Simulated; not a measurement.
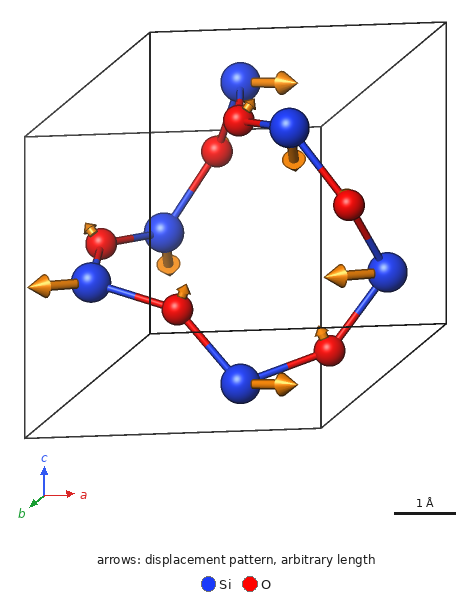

Lattice vibrations of a crystal of SiO₂, space group P3₂21 (No. 154), at the zone centre. The optical levels lie at 120 (×2), 196, 248 (×2), 335, 340, 371 (×2), 421 (×2), 441, 465, 674 (×2), 756, 775 (×2), 1044 (×2), 1052, 1061, 1134 (×2) cm⁻¹. One mode is drawn. The orange arrows give the relative displacements of the atoms. The picture is a ball-and-stick view of the cell of the calculation, seen from a free direction.

Method: DFT PBEsol, scalar-relativistic, plane waves, PAW. Set-up: plane-wave cutoff 420 eV; k-point mesh 6 × 6 × 4; occupations gaussian; smearing width 0.05 eV; no spin polarisation.

Frequencies are those without the non-analytic (LO–TO) term.

**To which level does it belong?**

The level at 756 cm⁻¹. This is the A₂ mode, optical level 11 of 16, counted from below, infrared-active by symmetry. The kinetic energy is shared as Si 92 %, O 8 %.

Run time: the PBEsol phonon run behind this needed 2 min of wall time on 2 threads of Arm Neoverse V1, with a peak memory of 0.5 GiB. The host was shared with other jobs. The program was a development build.
